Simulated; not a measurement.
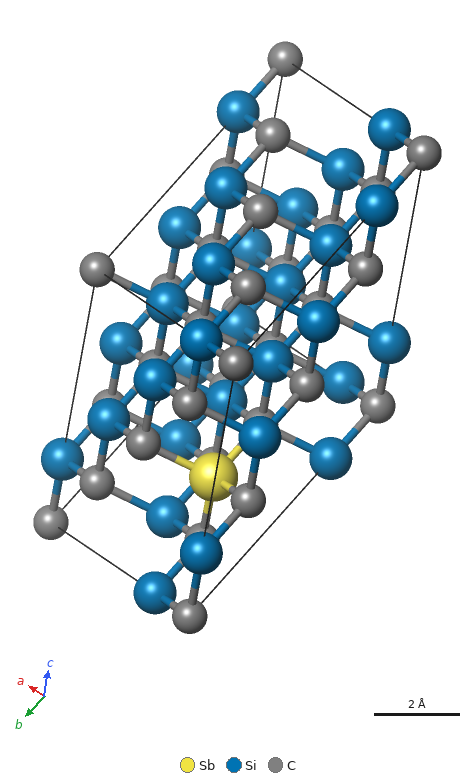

*The input geometry (ball-and-stick view of the cell of the calculation, seen at an oblique angle). An atom can appear more than once, as a periodic image.*

Near neighbours in the periodic cell (some may lie outside the picture): Sb has 4 C at 1.89 Å; Si has 4 C at 1.89 Å; C has 1 Sb at 1.89 Å and 3 Si at 1.89 Å; C has 4 Si at 1.89 Å.

**Geometry relaxation of SbSi$_{15}$C$_{16}$ (part 1 of 3)**

- system: SbSi$_{15}$C$_{16}$ (defect cell, 32 atoms in the cell)
- method: DFT PBEsol, scalar-relativistic, plane waves, PAW, spin-polarised

The structure derives from a Materials Project entry. It belongs to a series of runs on one base structure; here: Sb_Si, charge +0, atoms relaxed at the host's cell.

## The program's output
```
Engine: dft, aarch64-unknown-linux-gnu
Pseudopotentials: kind: paw
Pseudopotential: Sb, paw, valence charge 15, recommended cutoff 420 eV (normal), Sb.paw
Pseudopotential: Si, paw, valence charge 4, recommended cutoff 420 eV (normal), Si.paw
Pseudopotential: C, paw, valence charge 4, recommended cutoff 420 eV (normal), C.paw
Functional definition: PBEsol
  exchange = pbesol_x
  correlation = pbesol_c
Crystal: 32 atoms, lattice volume = 330.797 Å³
Basis set: ecut = 420 eV, 6531 PW (Γ), exchange–correlation on 108×108×108 points (8 copies of the dense FFT grid, shifted against one another)
Bands: 102, of which v1, the nominal top of the filled ones, is band 70 counted from 1 (69 counted from 0)
Symmetry: 24 space group operations
Space group: I-43m (ITA 217), of the structure as read, at distance tolerance 6.9e-5 Å
Magnetic group: BNS 217.78 (UNI 1580), of the structure as read, at distance tolerance 6.9e-5 Å
k-points: 2 of 8 (time reversal used)
Non-local potential: Sb, projectors of the file, l = 0: 2, l = 1: 2, l = 2: 2, l = 3: 2
Non-local potential: Si, projectors of the file, l = 0: 2, l = 1: 2, l = 2: 2
Non-local potential: C, projectors of the file, l = 0: 2, l = 1: 2, l = 2: 1
PAW form: soft (Blöchl's): semilocal exchange-correlation on the pseudo side does not see the compensation charge
PAW frozen core: Sb, regenerated for the run's functional, and the local potential with it (the file was generated under x = pbe(κ = 0.804, μ = 0.2195149727645171), c = pbe(β = 0.06672455060314922))
PAW frozen core: Si, regenerated for the run's functional, and the local potential with it (the file was generated under x = pbe(κ = 0.804, μ = 0.2195149727645171), c = pbe(β = 0.06672455060314922))
PAW frozen core: C, regenerated for the run's functional, and the local potential with it (the file was generated under x = pbe(κ = 0.804, μ = 0.2195149727645171), c = pbe(β = 0.06672455060314922))
PAW one-centre angular grid: Sb, 590 points (default); XC on 64 Gauss nodes
PAW one-centre angular grid: Si, 110 points (default); XC on 64 Gauss nodes
PAW one-centre angular grid: C, 110 points (default); XC on 64 Gauss nodes
Initial density: superposition of atomic densities (chi_scale 0.1, normalization cell)
Starting moments: Σ|m| = 1 μB on 5 of 32 sites
Initial wavefunctions: pseudopotential atomic-orbital guess
Functional: x = pbesol(κ = 0.804, μ = 0.12345679012345678), c = pbesol(β = 0.046)
SCF iter   1: F=—  HF=-19707.644073 eV  |F-HF|=—  |Δ(HF+E_count)|=         —  Δρ=7.55e-2 (↑7.27e-2 ↓7.55e-2)  dr2=8.89e1  dr2_m=7.06e-2  M=0.367 μB ∫|m|=0.391 μB  β_m=0.30  ethr=3.10e-3  ⟨swp⟩=6.5  Hψ=1856  notcnv=0  defer=13
preconditioner: auto → Kerker (q_TF=auto, 2.361 Å⁻¹)  [metal: Δε(μ)=0.022 eV  Ē_g=12.954 eV  σ=0.020 eV  W_gap=0.49  n_scr=78 (ndim 8)  ℏωp=23.2 eV  f_vac=0.000  D(μ)=29.25/eV (n_scr^D=368)]
spin=Collinear: Kerker preconditioning applied to the charge; magnetization (m = ρ↑ − ρ↓) channel mixes plain (no charge-response kernel on spin).
SCF iter   2: F=—  HF=-19690.909502 eV  |F-HF|=—  |Δ(HF+E_count)|=    1.67e1  Δρ=4.73e-2 (↑4.53e-2 ↓4.73e-2)  dr2=3.50e1  dr2_m=3.60e-2  M=0.407 μB ∫|m|=0.417 μB  β_m=0.30  ethr=3.10e-3  ⟨swp⟩=3.0  Hψ=796  notcnv=0  defer=88
preconditioner: auto → Resta (q_TF=auto, 2.361 Å⁻¹)  ε∞=4.4  [insulator: Δε(μ)=0.026 eV  Ē_g=12.603 eV  σ=0.020 eV  W_gap=0.54  n_scr=78 (ndim 8)  ℏωp=23.2 eV  f_vac=0.000  D(μ)=26.88/eV (n_scr^D=320)  ε∞_Penn≈4.4]
spin=Collinear: Resta preconditioning applied to the charge; magnetization (m = ρ↑ − ρ↓) channel mixes plain (no charge-response kernel on spin).
SCF iter   3: F=—  HF=-19680.223159 eV  |F-HF|=—  |Δ(HF+E_count)|=    1.07e1  Δρ=1.42e-2 (↑1.41e-2 ↓1.42e-2)  dr2=1.62e0  dr2_m=1.95e-2  M=0.461 μB ∫|m|=0.479 μB  β_m=0.30  ethr=3.10e-3  ⟨swp⟩=3.8  Hψ=845  notcnv=0  defer=88
SCF iter   4: F=—  HF=-19679.881880 eV  |F-HF|=—  |Δ(HF+E_count)|=   3.41e-1  Δρ=4.00e-3 (↑4.00e-3 ↓3.94e-3)  dr2=1.07e-1  dr2_m=1.03e-2  M=0.490 μB ∫|m|=0.493 μB  β_m=0.30  ethr=1.17e-3  ⟨swp⟩=3.2  Hψ=517  notcnv=0  defer=90
SCF iter   5: F=—  HF=-19679.886052 eV  |F-HF|=—  |Δ(HF+E_count)|=   4.17e-3  Δρ=1.87e-3 (↑1.75e-3 ↓1.87e-3)  dr2=1.54e-2  dr2_m=5.62e-3  M=0.498 μB ∫|m|=0.500 μB  β_m=0.30  ethr=7.67e-5  ⟨swp⟩=3.5  Hψ=619  notcnv=0  defer=90
SCF iter   6: F=—  HF=-19679.887719 eV  |F-HF|=—  |Δ(HF+E_count)|=   1.67e-3  Δρ=1.12e-3 (↑1.12e-3 ↓9.99e-4)  dr2=1.30e-3  dr2_m=3.13e-3  M=0.500 μB ∫|m|=0.502 μB  β_m=0.30  ethr=1.11e-5  ⟨swp⟩=2.2  Hψ=602  notcnv=0  defer=90
SCF iter   7: F=—  HF=-19679.888877 eV  |F-HF|=—  |Δ(HF+E_count)|=   1.16e-3  Δρ=8.09e-4 (↑8.09e-4 ↓7.81e-4)  dr2=3.74e-4  dr2_m=1.76e-3  M=0.500 μB ∫|m|=0.503 μB  β_m=0.30  ethr=9.39e-7  ⟨swp⟩=2.2  Hψ=529  notcnv=0  defer=90
Mixer restart at iter 7: flushing history
spin-set hold released at iteration 7 (site moments contracting): the magnetisation degrees of freedom join the quasi-Newton model from the next iteration; the mixer history was flushed
SCF iter   8: F=—  HF=-19679.889678 eV  |F-HF|=—  |Δ(HF+E_count)|=   8.01e-4  Δρ=6.01e-4 (↑6.01e-4 ↓5.95e-4)  dr2=1.99e-4  dr2_m=9.97e-4  M=0.500 μB ∫|m|=0.503 μB  β_m=0.65  ethr=2.69e-7  ⟨swp⟩=2.0  Hψ=550  notcnv=0  defer=90
SCF iter   9: F=—  HF=-19679.890839 eV  |F-HF|=—  |Δ(HF+E_count)|=   1.16e-3  Δρ=6.46e-5 (↑6.46e-5 ↓5.32e-5)  dr2=3.12e-6  dr2_m=9.99e-6  M=0.500 μB ∫|m|=0.507 μB  β_m=0.76  ethr=1.43e-7  ⟨swp⟩=3.2  Hψ=736  notcnv=0  defer=90
iter 10 did not close the SCF: its close was put off for a magnetic moment that had not settled (scf_convergence_deferred on its scf_iter line)
SCF iter  10: F=-19679.890852 eV  HF=-19679.890851 eV  |F-HF|=3.58e-7  |Δ(HF+E_count)|=   1.25e-5  Δρ=2.07e-5 (↑1.58e-5 ↓2.07e-5)  dr2=6.72e-7  dr2_m=8.93e-7  M=0.500 μB ∫|m|=0.509 μB  β_m=0.85  ethr=2.25e-9  ⟨swp⟩=20.0  Hψ=3894  notcnv=0
SCF iter  11: F=-19679.890852 eV  HF=-19679.890852 eV  |F-HF|=2.81e-9  |Δ(HF+E_count)|=   9.67e-7  Δρ=1.57e-6 (↑1.57e-6 ↓1.57e-6)  dr2=6.87e-9  dr2_m=5.61e-9  M=0.500 μB ∫|m|=0.509 μB  ethr=4.83e-10  ⟨swp⟩=7.5  Hψ=2593  notcnv=0
SCF 1 converged in 11 iterations: F = -19679.890852 eV  dr2 = 6.87e-9
  greatest PAW one-centre occupation: 0.999 electrons in one spin orbital (limit 2), on the Sb atom at site 0 (counted from 0), in its partial waves of l = 2
relax step   1: F+E_penalty+E_count = -19679.89085216 eV  Δ(F+E_penalty+E_count) = +0.000e0 eV  max|allowed force component| = 3.011e0 eV/Å  Δτ_max = 0.0000 Å  (11 SCF iters, dr2 threshold 2.25e-5 eV, accepted)
Initial density: handed on by an earlier stage of this run
Starting moments: Σ|m| = 1 μB on 5 of 32 sites; this step starts from the density that it was given
Initial wavefunctions: those handed on with the density
iter 1 solved again at ethr=6.98e-4 eV; its pass at ethr=3.10e-3 eV (dr2=9.70e-1 eV) is discarded
SCF iter   1: F=—  HF=-19681.905347 eV  |F-HF|=—  |Δ(HF+E_count)|=         —  Δρ=8.46e-3 (↑7.46e-3 ↓8.46e-3)  dr2=9.65e-1  dr2_m=1.59e-3  M=0.500 μB ∫|m|=0.512 μB  β_m=0.30  ethr=6.98e-4  ⟨swp⟩=1.0  Hψ=1464  notcnv=0  defer=92
preconditioner: auto → Resta (q_TF=auto, 2.361 Å⁻¹)  ε∞=4.7  [insulator: Δε(μ)=0.079 eV  Ē_g=12.003 eV  σ=0.020 eV  W_gap=0.67  n_scr=78 (ndim 8)  ℏωp=23.2 eV  f_vac=0.000  D(μ)=19.28/eV (n_scr^D=200)  ε∞_Penn≈4.7]
spin=Collinear: Resta preconditioning applied to the charge; magnetization (m = ρ↑ − ρ↓) channel mixes plain (no charge-response kernel on spin).
SCF iter   2: F=—  HF=-19681.716294 eV  |F-HF|=—  |Δ(HF+E_count)|=   1.89e-1  Δρ=5.66e-3 (↑4.90e-3 ↓5.66e-3)  dr2=4.10e-1  dr2_m=8.99e-4  M=0.500 μB ∫|m|=0.509 μB  β_m=0.58  ethr=6.95e-4  ⟨swp⟩=2.0  Hψ=344  notcnv=0  defer=92
SCF iter   3: F=—  HF=-19681.575036 eV  |F-HF|=—  |Δ(HF+E_count)|=   1.41e-1  Δρ=6.37e-4 (↑6.20e-4 ↓6.37e-4)  dr2=4.52e-3  dr2_m=4.02e-5  M=0.500 μB ∫|m|=0.510 μB  β_m=0.61  ethr=2.95e-4  ⟨swp⟩=3.0  Hψ=638  notcnv=0  defer=92
SCF iter   4: F=—  HF=-19681.574187 eV  |F-HF|=—  |Δ(HF+E_count)|=   8.49e-4  Δρ=2.38e-4 (↑2.38e-4 ↓2.21e-4)  dr2=6.67e-4  dr2_m=6.10e-6  M=0.500 μB ∫|m|=0.511 μB  β_m=0.77  ethr=3.25e-6  ⟨swp⟩=2.0  Hψ=667  notcnv=0  defer=92
SCF iter   5: F=-19681.574130 eV  HF=-19681.574132 eV  |F-HF|=2.27e-6  |Δ(HF+E_count)|=   5.49e-5  Δρ=3.74e-5 (↑3.73e-5 ↓3.74e-5)  dr2=1.63e-5  dr2_m=3.93e-8  M=0.500 μB ∫|m|=0.511 μB  ethr=7.19e-8  ⟨swp⟩=18.5  Hψ=4022  notcnv=0
SCF 2 converged in 5 iterations: F = -19681.574130 eV  dr2 = 1.63e-5
  greatest PAW one-centre occupation: 0.997 electrons in one spin orbital (limit 2), on the Sb atom at site 0 (counted from 0), in its partial waves of l = 2
relax step   2: F+E_penalty+E_count = -19681.57412995 eV  Δ(F+E_penalty+E_count) = -1.683e0 eV  max|allowed force component| = 5.979e-1 eV/Å  Δτ_max = 0.1315 Å  (5 SCF iters, dr2 threshold 1.00e-4 eV, accepted)
SCF iter   1: F=—  HF=-19681.681402 eV  |F-HF|=—  |Δ(HF+E_count)|=         —  Δρ=2.20e-3 (↑1.95e-3 ↓2.20e-3)  dr2=7.58e-2  dr2_m=1.16e-4  M=0.500 μB ∫|m|=0.509 μB  β_m=0.30  ethr=4.15e-4  ⟨swp⟩=3.0  Hψ=770  notcnv=0  defer=94
preconditioner: auto → Resta (q_TF=auto, 2.361 Å⁻¹)  ε∞=4.7  [insulator: Δε(μ)=0.079 eV  Ē_g=11.977 eV  σ=0.020 eV  W_gap=0.67  n_scr=78 (ndim 8)  ℏωp=23.2 eV  f_vac=0.000  D(μ)=19.28/eV (n_scr^D=200)  ε∞_Penn≈4.7]
spin=Collinear: Resta preconditioning applied to the charge; magnetization (m = ρ↑ − ρ↓) channel mixes plain (no charge-response kernel on spin).
SCF iter   2: F=—  HF=-19681.667533 eV  |F-HF|=—  |Δ(HF+E_count)|=   1.39e-2  Δρ=1.43e-3 (↑1.24e-3 ↓1.43e-3)  dr2=2.85e-2  dr2_m=6.76e-5  M=0.500 μB ∫|m|=0.510 μB  β_m=0.54  ethr=5.45e-5  ⟨swp⟩=2.0  Hψ=488  notcnv=0  defer=94
SCF iter   3: F=—  HF=-19681.658910 eV  |F-HF|=—  |Δ(HF+E_count)|=   8.62e-3  Δρ=1.80e-4 (↑1.65e-4 ↓1.80e-4)  dr2=2.51e-4  dr2_m=5.40e-6  M=0.500 μB ∫|m|=0.512 μB  β_m=0.60  ethr=2.05e-5  ⟨swp⟩=2.5  Hψ=578  notcnv=0  defer=94
SCF iter   4: F=—  HF=-19681.658816 eV  |F-HF|=—  |Δ(HF+E_count)|=   9.34e-5  Δρ=6.12e-5 (↑6.12e-5 ↓5.61e-5)  dr2=3.78e-5  dr2_m=7.59e-7  M=0.500 μB ∫|m|=0.512 μB  β_m=0.77  ethr=1.80e-7  ⟨swp⟩=2.0  Hψ=546  notcnv=0  defer=94
SCF iter   5: F=-19681.658815 eV  HF=-19681.658815 eV  |F-HF|=2.05e-7  |Δ(HF+E_count)|=   1.15e-6  Δρ=9.38e-6 (↑9.38e-6 ↓9.23e-6)  dr2=8.31e-7  dr2_m=3.81e-9  M=0.500 μB ∫|m|=0.512 μB  ethr=1.61e-8  ⟨swp⟩=18.2  Hψ=3575  notcnv=0
SCF 3 converged in 5 iterations: F = -19681.658815 eV  dr2 = 8.31e-7
relax step   3: F+E_penalty+E_count = -19681.65881489 eV  Δ(F+E_penalty+E_count) = -8.468e-2 eV  max|allowed force component| = 8.942e-2 eV/Å  Δτ_max = 0.0347 Å  (5 SCF iters, dr2 threshold 2.23e-5 eV, accepted)
SCF iter   1: F=—  HF=-19681.661864 eV  |F-HF|=—  |Δ(HF+E_count)|=         —  Δρ=3.45e-4 (↑2.99e-4 ↓3.45e-4)  dr2=1.68e-3  dr2_m=3.17e-6  M=0.500 μB ∫|m|=0.512 μB  β_m=0.30  ethr=1.23e-5  ⟨swp⟩=2.5  Hψ=736  notcnv=0  defer=94
preconditioner: auto → Resta (q_TF=auto, 2.361 Å⁻¹)  ε∞=4.8  [insulator: Δε(μ)=0.080 eV  Ē_g=11.968 eV  σ=0.020 eV  W_gap=0.67  n_scr=78 (ndim 8)  ℏωp=23.2 eV  f_vac=0.000  D(μ)=19.28/eV (n_scr^D=200)  ε∞_Penn≈4.8]
spin=Collinear: Resta preconditioning applied to the charge; magnetization (m = ρ↑ − ρ↓) channel mixes plain (no charge-response kernel on spin).
SCF iter   2: F=—  HF=-19681.661544 eV  |F-HF|=—  |Δ(HF+E_count)|=   3.19e-4  Δρ=2.32e-4 (↑1.98e-4 ↓2.32e-4)  dr2=7.01e-4  dr2_m=1.84e-6  M=0.500 μB ∫|m|=0.512 μB  β_m=0.58  ethr=1.21e-6  ⟨swp⟩=1.0  Hψ=472  notcnv=0  defer=94
SCF iter   3: F=—  HF=-19681.661325 eV  |F-HF|=—  |Δ(HF+E_count)|=   2.19e-4  Δρ=2.10e-5 (↑2.10e-5 ↓2.07e-5)  dr2=3.61e-6  dr2_m=9.41e-8  M=0.500 μB ∫|m|=0.512 μB  β_m=0.65  ethr=5.04e-7  ⟨swp⟩=2.0  Hψ=555  notcnv=0  defer=94
SCF iter   4: F=—  HF=-19681.661222 eV  |F-HF|=—  |Δ(HF+E_count)|=   1.03e-4  Δρ=7.73e-6 (↑7.73e-6 ↓6.83e-6)  dr2=4.59e-7  dr2_m=1.26e-8  M=0.500 μB ∫|m|=0.512 μB  β_m=0.73  ethr=2.60e-9  ⟨swp⟩=2.0  Hψ=592  notcnv=0  defer=94
iter 5 did not close the SCF: its close was put off for a magnetic moment that had not settled (scf_convergence_deferred on its scf_iter line)
SCF iter   5: F=-19681.661222 eV  HF=-19681.661222 eV  |F-HF|=1.62e-9  |Δ(HF+E_count)|=   1.79e-8  Δρ=1.44e-6 (↑1.44e-6 ↓1.30e-6)  dr2=1.72e-8  dr2_m=3.17e-10  M=0.500 μB ∫|m|=0.512 μB  β_m=0.81  ethr=7.19e-11  ⟨swp⟩=14.8  Hψ=2890  notcnv=0
SCF iter   6: F=-19681.661222 eV  HF=-19681.661222 eV  |F-HF|=9.82e-11  |Δ(HF+E_count)|=   2.71e-9  Δρ=2.79e-7 (↑2.58e-7 ↓2.79e-7)  dr2=6.21e-10  dr2_m=3.16e-12  M=0.500 μB ∫|m|=0.512 μB  ethr=1.24e-11  ⟨swp⟩=5.5  Hψ=1886  notcnv=0
SCF 4 converged in 6 iterations: F = -19681.661222 eV  dr2 = 6.21e-10
relax step   4: F+E_penalty+E_count = -19681.66122237 eV  Δ(F+E_penalty+E_count) = -2.407e-3 eV  max|allowed force component| = 1.929e-2 eV/Å  Δτ_max = 0.0056 Å  (6 SCF iters, accepted)
```

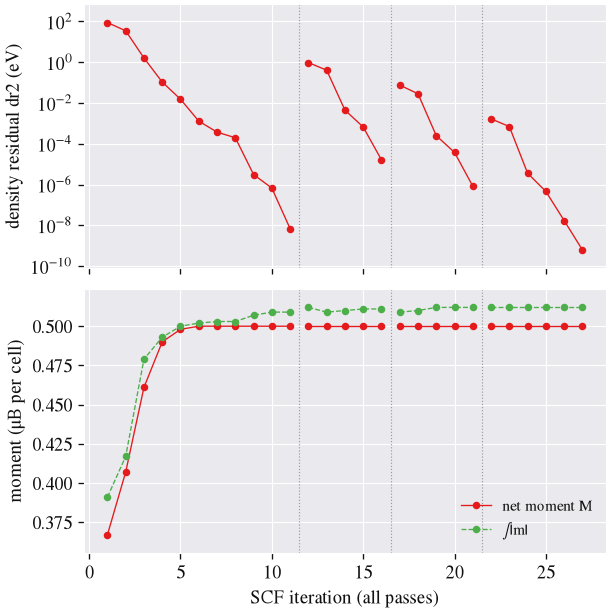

*Convergence of the self-consistent field: density residual dr2 and magnetic moment against the SCF iteration. The dotted lines part the SCF passes of the relaxation: geometry steps, rejected trials and re-solves on a re-selected basis.*

The passes take 11, 5, 5 and 6 iterations. The net moment goes from 0.4 to 0.5 μB per cell.

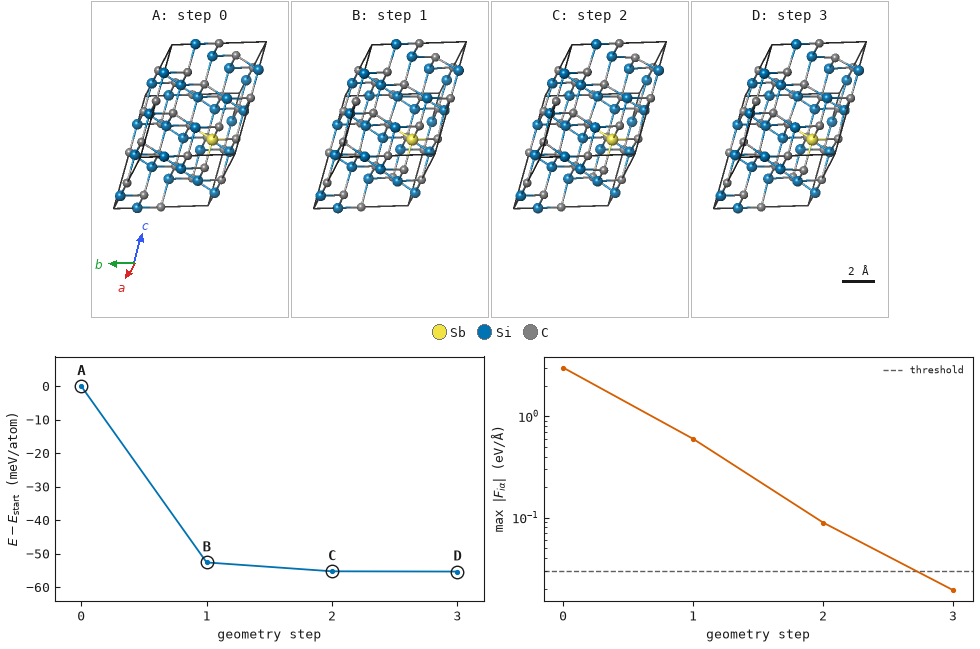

*Frames of the relaxation (ball-and-stick view of the cell of the calculation (origin shifted), seen at an oblique angle) above the curves, on which the letters mark them (the first geometry is step 0 here and step 1 in the log).*

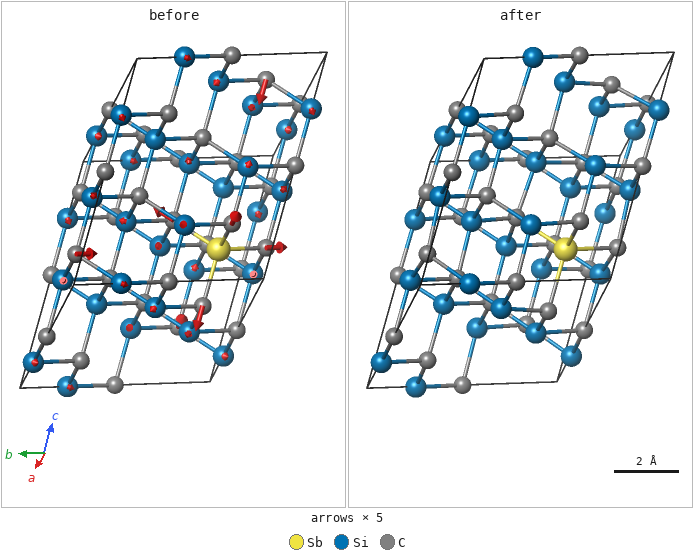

*Before (left) and after (right) the relaxation, at one scale (ball-and-stick view of the cell of the calculation (origin shifted), seen at an oblique angle). The red arrows give the displacements, magnified 5 times.*

The energy falls by 55.3 meV per atom in 3 geometry steps. Largest force component: 3 eV/Å at the start, 0.019 eV/Å at the end. The largest moves, 0.17 Å, are those of C17, C24, C26 and C32. Largest moves by element: C 0.17 Å, Si 0.05 Å. Sb stays in place. The cell stays as it was. Among the contacts that change: Sb1–C17 1.887 → 2.058 Å, Si10–C22 1.887 → 1.868 Å. Among the angles that change: C26–Si15–C29 109.5° → 104.6°, Sb1–C24–Si2 109.5° → 105.3°, Si2–C24–Si8 109.5° → 113.3°. (Atoms are counted from 1 in the order of the input.)

Time and hardware: the PBEsol relaxation behind this (32 atoms in its input) took 26 s of wall time on 8 threads of Arm Neoverse N1, with a peak memory of 1 GiB. The command was `dft run input.yaml --threads 8 --pin off --max-ram 16384MiB --backend cpu --events-out ev --progress --plain --runs-dir out`. The machine was shared, so the time is rough. The program was a development build.
